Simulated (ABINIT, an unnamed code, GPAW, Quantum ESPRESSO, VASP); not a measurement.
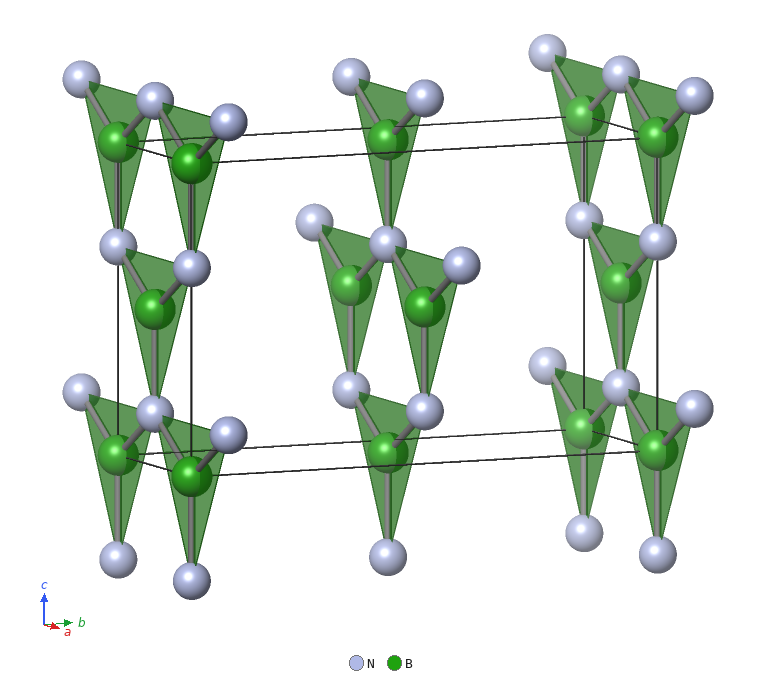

BN, space group Fmm2 (No. 42), a = 2.503 Å, b = 6.991 Å, c = 4.332 Å, α = 90.00°, β = 90.00°, γ = 90.00° (9.48 Å³/atom). Polyhedral representation of a periodic structure, projected slightly off an axis. Thin lines show the conventional unit cell, with boundary atoms drawn in all their periodic places. Some neighbours outside the box are added. The cell is a structure listed in the Materials Project. Other forms of this composition are known.

The cell was scaled uniformly, at fixed shape and fractional positions, in six programs or potential sets. Alike in all runs: functional PBE; k mesh 13 × 13 × 13 on the run's cell of 2 atoms; occupations fermi-dirac, width 0.05 eV; no spin polarisation; no spin-orbit coupling.

Energies from unnamed-code LAPW (all-electron):

| volume (Å³/atom) | E − E(lowest point) (meV/atom) |
| --- | --- |
| 8.908 | 39.96 |
| 9.097 | 20.49 |
| 9.287 | 7.72 |
| 9.476 | 1.07 |
| 9.666 | 0.00 |
| 9.855 | 4.04 |
| 10.045 | 12.73 |

Q: What equilibrium volume and bulk modulus do these points give?

A: V0 = 9.61 Å³/atom, B0 = 225 GPa and B0′ = 3.6. V0 lies 1.4 % above the volume of the cell as given.

The same fit in all programs:

```tsv
program	V0 (Å³/atom)	B0 (GPa)	B0′
unnamed-code LAPW (all-electron)	9.61	225	3.6
unnamed code (unnamed-code PAW soft_1)	9.60	225	3.6
GPAW (PAW data 1.2.1)	9.62	224	3.6
ABINIT (JTH PAW PBE v2.0)	9.62	224	3.8
Quantum ESPRESSO (SSSP 1.3 efficiency)	9.58	225	3.6
VASP (PBE potentials, release 64 N, B)	?	?	?
```

Q: What does VASP (PBE potentials, release 64 N, B) give?

A: V0 = 9.62 Å³/atom, B0 = 224 GPa and B0′ = 3.6. The other rows span 9.58 to 9.62 Å³/atom and 224 to 225 GPa.

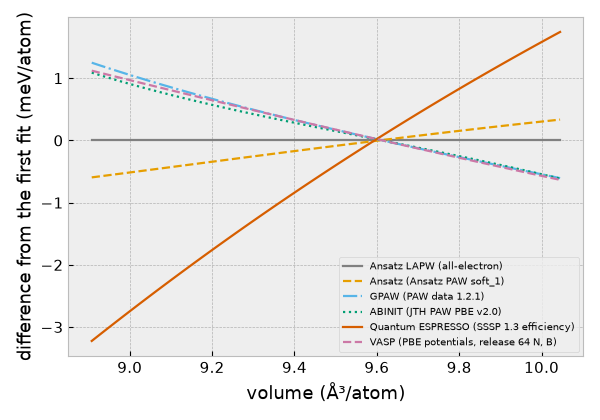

Each fitted curve, counted from its own minimum, less that of unnamed-code LAPW (all-electron). With one functional throughout, the spread comes from potentials, basis sets and numerical settings; B0′ is uncertain by a few tenths over so narrow a range.

Caveat: the cell was scaled at fixed shape and fractional positions, which overstates the stiffness of a crystal with free parameters, most of all of layers and chains.

Wall time of the runs with 2 atoms in the input: PBE equation of state in the unnamed code (2 runs), 35 s to 8 min each on one thread. The times give a sense of scale. The hosts were shared with other jobs. The unnamed code was a development build. The version of Quantum ESPRESSO was 7.5.
